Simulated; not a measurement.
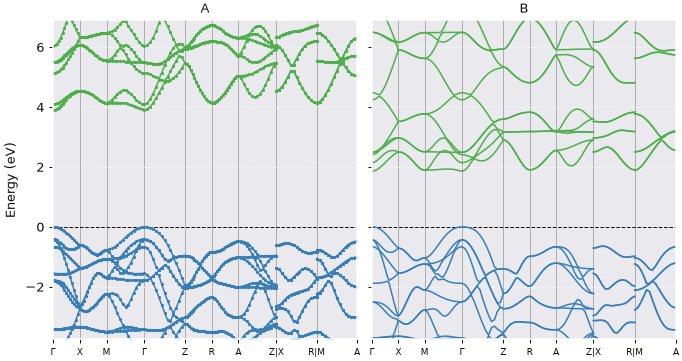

Band structures of two compounds with space group P4_2/mnm and 6 atoms in the cell that differ in one element, each in its own cell. Zero is the valence-band top, or the Fermi level for a metal. Method: DFT PBE, scalar-relativistic, plane waves, PAW, no spin polarisation.

Which panel is which compound? They are TiO$_{2}$ and HfO$_{2}$.

A is HfO$_{2}$; B is TiO$_{2}$. Gaps along the path: TiO$_{2}$ 1.86 eV (direct), at 10.6 Å³ per atom; HfO$_{2}$ 3.90 eV (direct), at 12.9 Å³ per atom. Going from Ti to the heavier Hf widens the gap by 2.04 eV.

Spin-orbit coupling is left out, which matters for Hf.

Timing: one of the runs behind this, the PBE single point, took 3.2 min of wall time on one thread of Intel Xeon at 2.5 GHz (Skylake/Cascade Lake). Shared host; development build.
